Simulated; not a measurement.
Here is a crystal structure:

```
C Ti
1.0
     4.41395    0.00000    0.00000
     0.00000    4.25190    0.00000
     0.00000    0.00000    4.33292
C Ti
4 4
Direct
  0.50000 0.00000 0.00000
  0.00000 0.50000 0.00000
  0.00000 0.00000 0.50000
  0.50000 0.50000 0.50000
  0.00000 0.00000 0.00000
  0.50000 0.50000 0.00000
  0.50000 0.00000 0.50000
  0.00000 0.50000 0.50000
```

> What does this file describe?

The formula is TiC. Strictly the space group is Fmmm (No. 69, within 0.01 Å). It is a distorted form of a face-centred cubic structure, space group Fm-3m (No. 225) within 0.25 Å: rock salt (NaCl type). Cell content: 4 Ti, 4 C, that is 4 formula units. The polyhedra are TiC6 octahedra; they share corners and edges. Each C is bonded to six Ti in an octahedral arrangement at 2.13 to 2.21 Å. Around each Ti lie six C in an octahedral arrangement at 2.13 to 2.21 Å. Not all metal-metal contacts are counted. The bonds build a three-dimensional framework.

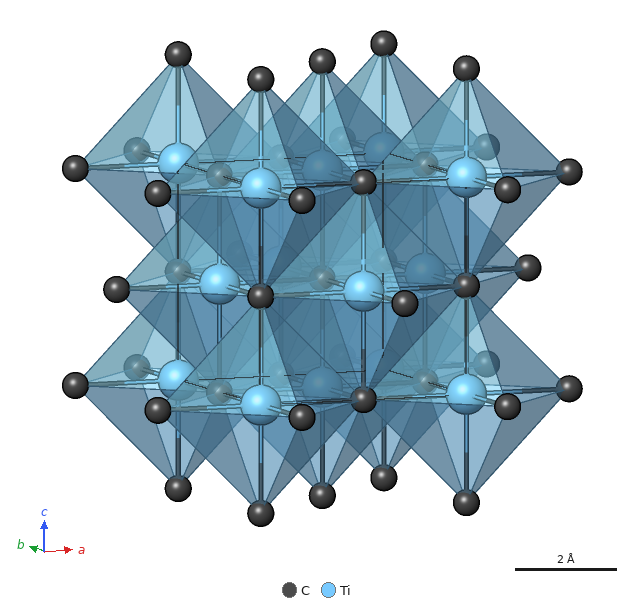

An orthographic polyhedral view of the structure, slightly off an axis. One drawn cell (a repeat of the simulation cell) is outlined, and atoms on its boundary appear in each equivalent place. Some neighbours outside the box are added.

The initial geometry was a structure as deposited in the Crystallography Open Database. The cell was then strained or its atoms displaced on purpose. The program was used for an electronic-structure calculation on it.

The PBE single point behind this (2 atoms in its input) took 18 s on one thread of Intel Xeon 6975P-C (Granite Rapids), with a peak memory of 0.76 GiB. Launch command: `dft run input.yaml --threads 1 --pin off --max-ram 2560MiB --backend cpu --events-out ev --progress --plain --runs-dir out`. The host was shared, and the program was a development build.
